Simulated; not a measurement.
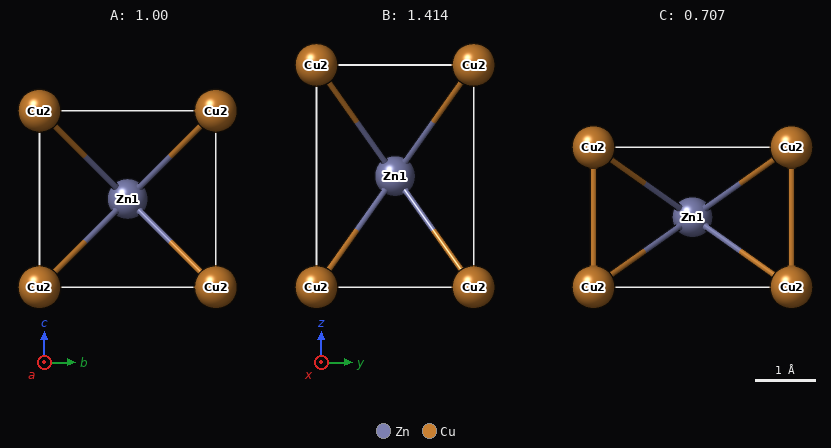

A scan of solid ZnCu (Pm-3m): the ratio of the cell's length along z to its lengths across, counted as 1 for the reference, is changed at fixed volume (a tetragonal or Bain path), with the atoms kept at their fractional coordinates. x, y and z are the Cartesian axes of the input. The picture is a ball-and-stick view of the cell of the calculation, seen along the a axis.

These are results of DFT PBEsol, scalar-relativistic, plane waves, PAW, not measurements. Settings: plane-wave cutoff 420 eV; k-point mesh 18 × 18 × 18; occupations gaussian; smearing width 0.15 eV; no spin polarisation. Energies (free energies at the smearing named) are counted from the cell as listed in its source, which wasn't relaxed.

Order these geometries by energy, lowest first.

Answer. Lowest first: A (the relative ratio 1.00, 0.0 meV/atom), B (the relative ratio 1.414, 9.1 meV/atom), C (the relative ratio 0.707, 207.2 meV/atom). Over the whole scan: the lowest computed point lies at the relative ratio 1.00 (0.0 meV/atom). At the ends of the scan the energy is 207.2 meV/atom (0.707) and 9.1 meV/atom (1.414). The unrelaxed reference is under a pressure of −4.6 GPa. The distortion takes the space group from Pm-3m to P4/mmm. At the relative ratio 1.414 the cell of the drawing goes a 2.945 → 2.624 Å, b 2.945 → 2.624 Å, c 2.945 → 3.710 Å.

Time and hardware: 6 of the runs behind this (PBEsol single point; inputs of 2 atoms) took 13 to 34 s of wall time each (median 25 s), on one thread of Arm Neoverse N1. Launch command: `dft run input.yaml --threads 1 --pin off --max-ram 1228MiB --backend cpu --events-out ev --progress --plain --runs-dir out`. The hosts were shared, and the program was a development build.
